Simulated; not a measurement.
**MgZr$_{15}$O$_{32}$ (charge −1): single-point calculation (part 2 of 3)**

Continued. System: MgZr$_{15}$O$_{32}$ (defect cell, 48 atoms in the cell, total charge −1). Method: DFT PBE, scalar-relativistic, plane waves, PAW, spin-polarised; cutoff 420 eV, 2×2×2 k-mesh, Gaussian smearing of 0.05 eV, collinear spins. The structure derives from an entry of the Crystallography Open Database.

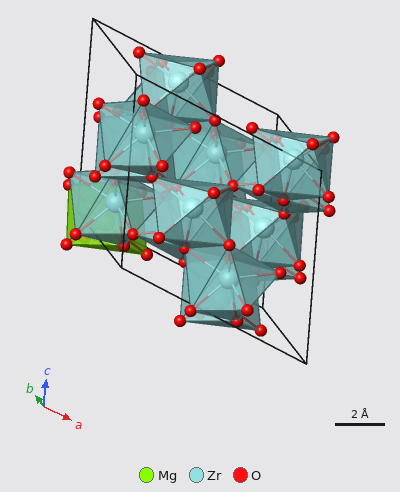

*The structure as given in the input (polyhedral view of the cell of the calculation, seen slightly off an axis; polyhedra are completed across the faces of the cell). An atom can appear more than once, as a periodic image.*

Output, continued:
```
--- Forces (eV/Å), atoms counted from 1 ---
  atom   1  Mg    -0.16203194     0.06230742    -0.03399907
  atom   2  Zr    -0.32406993     0.19528597     0.03114332
  atom   3  Zr    -0.23129050     0.08222556     0.02038331
  atom   4  Zr    -0.20066809     0.01783505    -0.14349717
  atom   5  Zr     0.47842556    -0.08382186     0.11344890
  atom   6  Zr     0.28698985     0.03177484     0.07989624
  atom   7  Zr     0.37113361     0.28851116    -0.08837749
  atom   8  Zr     0.16046621    -0.00065979     0.05196144
  atom   9  Zr     0.22697777     0.00965735     0.07971165
  atom  10  Zr     0.15076837    -0.04129892    -0.02627985
  atom  11  Zr     0.27907489    -0.10479795     0.04319487
  atom  12  Zr     0.48692559    -0.08853104     0.21597065
  atom  13  Zr    -0.26406195    -0.09004686    -0.20062915
  atom  14  Zr    -0.36602111    -0.34372990    -0.00319564
  atom  15  Zr    -0.23947593    -0.11790318    -0.05866642
  atom  16  Zr    -0.29200891     0.05349175    -0.06259130
  atom  17  O     -0.02081342     0.02326865    -0.00046054
  atom  18  O     -0.01487278     0.00290095     0.00017896
  atom  19  O     -0.01173111     0.04132934    -0.03391991
  atom  20  O     -0.01280401     0.03967473     0.02519735
  atom  21  O      0.05450058     0.03553654     0.00585751
  atom  22  O      0.00602868    -0.03797682     0.00190514
  atom  23  O     -0.00924542    -0.00220508    -0.00700964
  atom  24  O     -0.06386409     0.05324288     0.00622213
  atom  25  O      0.01848415    -0.03964648    -0.00800820
  atom  26  O      0.01935362    -0.04009592     0.03857925
  atom  27  O     -0.02693401    -0.01974502     0.02088061
  atom  28  O     -0.04202402     0.02106494    -0.05048879
  atom  29  O      0.01003152    -0.04348302    -0.01173583
  atom  30  O     -0.00307111     0.01117055    -0.02761840
  atom  31  O      0.00622874     0.04638481     0.01004923
  atom  32  O     -0.07538470    -0.01451100     0.01035572
  atom  33  O     -0.07303679     0.15321042     0.12746243
  atom  34  O      0.09162585     0.00781816    -0.08256326
  atom  35  O      0.08020823    -0.05292312     0.00178849
  atom  36  O      0.07313615    -0.00074915     0.02845289
  atom  37  O     -0.03260602     0.05473638    -0.02672280
  atom  38  O     -0.01666994     0.03604926    -0.00190001
  atom  39  O     -0.20708591    -0.10775865    -0.04404338
  atom  40  O     -0.03703532     0.00538834    -0.04260379
  atom  41  O     -0.10643845     0.01759984    -0.01083089
  atom  42  O     -0.06573596     0.04218473    -0.00821258
  atom  43  O     -0.05157640     0.00683594     0.04811388
  atom  44  O      0.01442194    -0.06871592    -0.05982287
  atom  45  O      0.00872311    -0.04430145     0.02374398
  atom  46  O      0.01186979     0.04792549     0.00313798
  atom  47  O      0.06213105    -0.01878244     0.02822079
  atom  48  O      0.05305563    -0.02571601     0.01733181
  max |Σ_I F_I| component: 1.16e-5 eV/Å
--- Band table (eV; the first three rows and the last of 16) ---
  k-point 0 ↑: bands = ["-62.4541", "-37.4870", "-37.4590", "-37.4458", "-37.4392", "-37.4317", "-37.3967", "-37.3855", "-37.3601", "-37.3448", "-37.3429", "-37.3253", "-37.3146", "-37.3057", "-37.2780", "-37.2752", "-29.2279", "-29.2068", "-29.2003", "-16.0712", "-16.0295", "-16.0169", "-15.9413", "-15.9302", "-15.8937", "-15.8885", "-15.8629", "-15.8528", "-15.8517", "-15.8318", "-15.7943", "-15.7877", "-15.7549", "-15.7327", "-15.7016", "-15.6811", "-15.6734", "-15.6536", "-15.6322", "-15.6244",
      "-15.5881", "-15.5705", "-15.5431", "-15.5333", "-15.5065", "-15.4859", "-15.4835", "-15.4753", "-15.4470", "-15.4293", "-15.4139", "-15.4084", "-15.4005", "-15.3727", "-15.3605", "-15.3566", "-15.3522", "-15.3463", "-15.3373", "-15.3182", "-15.3093", "-15.2909", "-15.2660", "-15.2441", "-7.5277", "-6.7173", "-6.7025", "-6.6349", "-6.6173", "-6.5835", "-6.5389", "-6.5215", "-6.4659", "-6.4183", "-6.3822", "-6.3321", "-6.2966", "-6.1842", "-6.0970", "-5.9844",
      "-5.9502", "-5.9318", "-5.8618", "-5.8587", "-5.7918", "-5.7792", "-5.7574", "-5.7412", "-5.7131", "-5.6531", "-5.6319", "-5.6169", "-5.4846", "-5.4335", "-5.3923", "-5.3589", "5.0531", "5.1308", "5.5257", "5.5766", "5.6292", "5.6437", "5.6881", "5.7823", "5.8252", "5.9106", "5.9258", "5.9349", "5.9719", "6.0035", "6.0210", "6.0887", "6.1423", "6.1789", "6.2224", "6.2812", "6.3155", "6.3817", "6.3942", "6.4170",
      "6.4662", "6.5024", "6.5740", "6.6608", "6.7761", "6.8025", "6.8407", "6.9459", "7.0169", "7.1485", "7.2023", "7.2356", "7.2552", "7.2706", "7.3344", "7.4406", "7.4752", "7.4820", "7.5473", "7.5892", "7.6205", "7.6704", "7.7017", "7.7676", "7.8094", "7.8589", "8.0000", "8.0358", "8.0969", "8.1009", "8.1539", "8.2096", "8.2558", "8.2755", "8.3117", "8.3489", "8.3904", "8.4289", "8.4738", "8.5194",
      "8.5691", "8.5762", "8.5904", "8.6563", "8.6775", "8.7250", "8.7898", "8.8066", "8.8452", "8.8901", "8.9537", "9.0326", "9.1134", "9.1404", "9.1610", "9.1724", "9.1839", "9.2183", "9.2594", "9.2866", "9.4062", "9.4371", "9.5226", "9.5445", "9.5649", "9.5997", "9.6214", "9.6514", "9.7029", "9.8097", "9.9625", "10.1021", "14.0137", "14.0610", "14.1869", "14.3693", "14.3881", "14.4797", "14.5614", "14.6157",
      "14.6602", "14.7210", "14.7582", "14.8197", "14.9611", "15.0282", "15.0729", "15.1042", "15.1374", "15.2259", "15.3223", "15.3310", "15.4544", "15.4896", "15.5884", "15.6735", "15.6797", "15.7274", "15.7672", "15.8110", "15.8797", "15.8875", "15.9141", "15.9558", "16.0584", "16.1127", "16.1716", "16.2665", "16.4061", "16.5430", "16.6121", "16.6688", "16.7598", "16.8283", "16.9884", "17.0624", "17.0855", "17.1426", "17.1756", "17.2251",
      "17.2538"]
  k-point 1 ↑: bands = ["-62.4541", "-37.4860", "-37.4608", "-37.4451", "-37.4392", "-37.4316", "-37.3968", "-37.3857", "-37.3605", "-37.3441", "-37.3429", "-37.3254", "-37.3146", "-37.3054", "-37.2791", "-37.2742", "-29.2279", "-29.2068", "-29.2003", "-16.0231", "-16.0039", "-15.9910", "-15.9706", "-15.9483", "-15.9399", "-15.9215", "-15.9017", "-15.8868", "-15.8434", "-15.8224", "-15.8139", "-15.7913", "-15.7622", "-15.7339", "-15.7063", "-15.6659", "-15.6409", "-15.6352", "-15.6180", "-15.5990",
      "-15.5557", "-15.5292", "-15.5281", "-15.5213", "-15.5110", "-15.4935", "-15.4671", "-15.4612", "-15.4451", "-15.4252", "-15.4182", "-15.4050", "-15.3972", "-15.3918", "-15.3843", "-15.3804", "-15.3610", "-15.3461", "-15.3439", "-15.3325", "-15.3241", "-15.3033", "-15.2594", "-15.2432", "-7.2374", "-7.1362", "-6.6471", "-6.6447", "-6.6103", "-6.5682", "-6.5319", "-6.5082", "-6.4812", "-6.4676", "-6.4334", "-6.4227", "-6.2729", "-6.2233", "-6.1326", "-6.0992",
      "-5.8297", "-5.8149", "-5.8082", "-5.7869", "-5.7819", "-5.7124", "-5.7030", "-5.6852", "-5.6790", "-5.6551", "-5.6104", "-5.5692", "-5.5653", "-5.4963", "-5.4509", "-5.3844", "5.2699", "5.3533", "5.4988", "5.5143", "5.5310", "5.5389", "5.6241", "5.6538", "5.6785", "5.7415", "5.7569", "5.7956", "5.8819", "5.9607", "6.0802", "6.0975", "6.1120", "6.2178", "6.2866", "6.3041", "6.3421", "6.3905", "6.5024", "6.5034",
      "6.6120", "6.6768", "6.7302", "6.7394", "6.7766", "6.8415", "6.8795", "6.9329", "6.9504", "7.0558", "7.1205", "7.1287", "7.1756", "7.2308", "7.3005", "7.3510", "7.3748", "7.4986", "7.5359", "7.5868", "7.6553", "7.7108", "7.8347", "7.8949", "8.0085", "8.0251", "8.0697", "8.0812", "8.1086", "8.1381", "8.1722", "8.1774", "8.1925", "8.2145", "8.2263", "8.3363", "8.4165", "8.4743", "8.5075", "8.5500",
      "8.5600", "8.6015", "8.6226", "8.7013", "8.7462", "8.7650", "8.8279", "8.8623", "8.8780", "8.8986", "8.9389", "8.9638", "9.0095", "9.0784", "9.1225", "9.1429", "9.1582", "9.1933", "9.2309", "9.2909", "9.4252", "9.4620", "9.4820", "9.5111", "9.5306", "9.5613", "9.5791", "9.6403", "9.7038", "9.7947", "9.9345", "9.9521", "14.2326", "14.2746", "14.2819", "14.3263", "14.3663", "14.3717", "14.4246", "14.6188",
      "14.7047", "14.7792", "14.7907", "14.8219", "14.8627", "14.9390", "14.9630", "15.1468", "15.2642", "15.3007", "15.3351", "15.3482", "15.3934", "15.4137", "15.4487", "15.4942", "15.6063", "15.6704", "15.7019", "15.7365", "15.7838", "15.9065", "16.0310", "16.0627", "16.0723", "16.1196", "16.2231", "16.2985", "16.3342", "16.5956", "16.7889", "16.8890", "16.9137", "16.9523", "16.9663", "17.0290", "17.0575", "17.1768", "17.2323", "17.3636",
      "17.4087"]
  k-point 2 ↑: bands = ["-62.4541", "-37.4857", "-37.4595", "-37.4454", "-37.4404", "-37.4313", "-37.3982", "-37.3856", "-37.3605", "-37.3447", "-37.3421", "-37.3253", "-37.3142", "-37.3055", "-37.2783", "-37.2749", "-29.2279", "-29.2068", "-29.2003", "-16.0252", "-15.9962", "-15.9941", "-15.9702", "-15.9569", "-15.9279", "-15.9152", "-15.8996", "-15.8773", "-15.8634", "-15.8437", "-15.8193", "-15.7901", "-15.7663", "-15.7363", "-15.6935", "-15.6811", "-15.6593", "-15.6256", "-15.6044", "-15.5696",
      "-15.5471", "-15.5379", "-15.5263", "-15.5145", "-15.5061", "-15.4937", "-15.4625", "-15.4543", "-15.4479", "-15.4338", "-15.4205", "-15.4089", "-15.3972", "-15.3899", "-15.3735", "-15.3663", "-15.3609", "-15.3567", "-15.3443", "-15.3338", "-15.3144", "-15.2961", "-15.2755", "-15.2702", "-7.1543", "-7.0668", "-6.9019", "-6.8025", "-6.5510", "-6.5231", "-6.5059", "-6.4708", "-6.4506", "-6.4264", "-6.3982", "-6.3910", "-6.3012", "-6.1416", "-6.0988", "-6.0773",
      "-5.8983", "-5.8769", "-5.8544", "-5.8440", "-5.8199", "-5.7582", "-5.7485", "-5.6919", "-5.6656", "-5.6274", "-5.5872", "-5.5655", "-5.5054", "-5.4750", "-5.3984", "-5.3709", "5.4565", "5.4834", "5.5204", "5.5708", "5.5726", "5.5909", "5.6224", "5.6459", "5.6850", "5.7281", "5.8059", "5.8431", "5.8952", "5.9551", "5.9708", "5.9961", "6.0298", "6.1073", "6.1281", "6.2723", "6.3076", "6.3307", "6.4252", "6.5198",
      "6.5599", "6.6417", "6.6595", "6.7251", "6.7539", "6.8237", "6.8757", "6.9300", "6.9514", "6.9818", "7.0222", "7.0863", "7.2078", "7.2840", "7.4213", "7.5234", "7.5526", "7.5686", "7.6077", "7.6564", "7.7061", "7.7381", "7.7714", "7.8013", "7.8990", "7.9286", "8.0321", "8.0579", "8.1003", "8.1473", "8.1697", "8.1879", "8.2259", "8.2697", "8.3293", "8.3836", "8.4507", "8.4738", "8.5018", "8.5302",
      "8.6001", "8.6261", "8.6391", "8.6644", "8.6772", "8.7120", "8.7535", "8.7888", "8.8060", "8.8663", "8.9401", "8.9654", "9.0202", "9.0889", "9.1079", "9.1379", "9.1958", "9.2520", "9.3170", "9.3383", "9.3576", "9.3886", "9.4444", "9.4960", "9.5411", "9.5772", "9.7139", "9.7639", "9.7841", "9.8175", "9.8458", "9.9112", "13.9559", "14.0735", "14.3731", "14.4194", "14.4364", "14.4713", "14.4929", "14.5640",
      "14.5742", "14.7174", "14.8186", "14.8956", "14.9734", "15.0533", "15.0673", "15.1305", "15.1410", "15.2404", "15.2663", "15.3185", "15.4369", "15.4691", "15.5495", "15.5735", "15.6406", "15.7015", "15.7448", "15.7696", "15.8435", "15.8931", "16.0028", "16.0635", "16.0843", "16.1481", "16.2460", "16.3337", "16.4175", "16.4869", "16.5943", "16.7191", "16.8051", "16.8664", "16.9056", "17.0181", "17.0889", "17.1716", "17.2452", "17.3133",
      "17.3935"]
```

Run time: a run of the calculation behind this (48 atoms in its input) took 4.1 min of wall time on 4 threads of Arm Neoverse V1, with a peak memory of 3.7 GiB. Command: `dft run input.yaml --threads 4 --pin off --max-ram 10240MiB --backend cpu --events-out ev --progress --plain --runs-dir out`. The host was shared, and the program was a development build.
